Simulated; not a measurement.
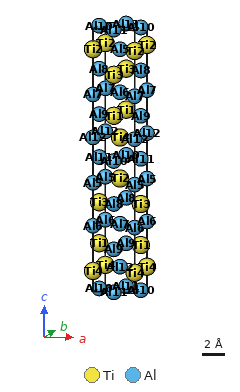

This is the input geometry for a relaxation of crystalline TiAl2 (set up in I4_1/amd). Style: spheres-only. Shown: the conventional cell (2 times the calculation's cell), slightly off an axis. Lengths and directions refer to the drawn axes.

The calculation used an electronic-structure code, DFT LDA, scalar-relativistic, plane waves, PAW.

The input:
```yaml
crystal:
  lattice:
    - [-1.9743548365, 1.9743548365, 12.0765160558]
    - [1.9743548365, -1.9743548365, 12.0765160558]
    - [1.9743548365, 1.9743548365, -12.0765160558]
  atoms:
    - { symbol: Ti, position: [0.67200248, 0.17200248, 0.5] }
    - { symbol: Ti, position: [0.92200248, 0.92200248, 0.0] }
    - { symbol: Ti, position: [0.82799752, 0.32799752, 0.5] }
    - { symbol: Ti, position: [0.07799752, 0.07799752, 0.0] }
    - { symbol: Al, position: [0.41361949, 0.41361949, 0.0] }
    - { symbol: Al, position: [0.25003366, 0.25003366, 0.0] }
    - { symbol: Al, position: [0.74996634, 0.74996634, 0.0] }
    - { symbol: Al, position: [0.33638051, 0.83638051, 0.5] }
    - { symbol: Al, position: [0.16361949, 0.66361949, 0.5] }
    - { symbol: Al, position: [0.49996634, 0.99996634, 0.5] }
    - { symbol: Al, position: [3.366e-05, 0.50003366, 0.5] }
    - { symbol: Al, position: [0.58638051, 0.58638051, 0.0] }
basis:
  ecutwfc: 420
kpoints:
  mp_grid: { grid: [12, 12, 12] }
hamiltonian:
  xc: lda
scf:
  occupations: { method: gaussian, width: 0.1 }
output:
  forces: true
  stress: true
  eigenvalues: true
relax:
  adjacent_minimum: "off"
  f_tol: 0.005
  max_steps: 80
  cell: { stress_tol: 0.05 }
```

Command:
```bash
dft run input.yaml --threads 4 --pin off --max-ram 12288MiB --backend cpu --events-out ev --progress --plain --runs-dir out
```

What does the optimiser find from here?

No atom moves by more than 0.005 Å relative to the cell. Cell: a = b 3.949 → 3.897 Å (−1.3 %), c 24.153 → 23.896 Å (−1.1 %). Volume −3.6 %. Some distances before and after: Al5–Al8 2.716 → 2.679 Å, Al10–Al11 2.792 → 2.756 Å, Ti1–Al9 2.799 → 2.763 Å, Ti1–Al12 2.859 → 2.824 Å. The space group stays I4_1/amd (No. 141). The energy falls by 95.3 meV per cell of the calculation in 4 accepted moves (5 points after the start). The largest force component goes from 0.074 to 0.00075 eV/Å. Pressure: −4.24 GPa at the start and −0.03 GPa at the end. At 1 point the geometry stayed and the basis and grid were re-selected for the new cell (energy shift of 2.3 meV per cell of the calculation at most each time).

Step by step:

```
step  E − E(0), meV/atom  largest force component, eV/Å  pressure, GPa  volume, Å³/atom                      note
   0                0.00                         0.0740          -4.24           15.692                          
   1               -5.32                         0.1904           2.57           14.811                          
   2               -8.09                         0.0376          -0.11           15.133                          
   3               -8.13                         0.0060          -0.02           15.122                          
   4               -8.13                         0.0007           0.00           15.120                          
   5               -7.94                         0.0007          -0.03           15.120  same geometry, new basis
```

The end point in the same view:

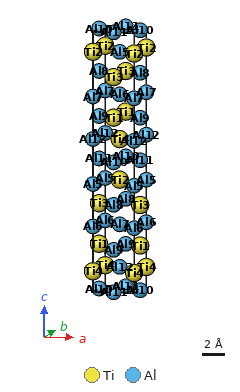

Cost: a run of the LDA cell relaxation behind this (12 atoms in its input) needed 1.8 min (wall time) on 4 threads of virtual AMD Turin (Zen 5), with a peak memory of 1.4 GiB. The host was shared, and the program was a development build.
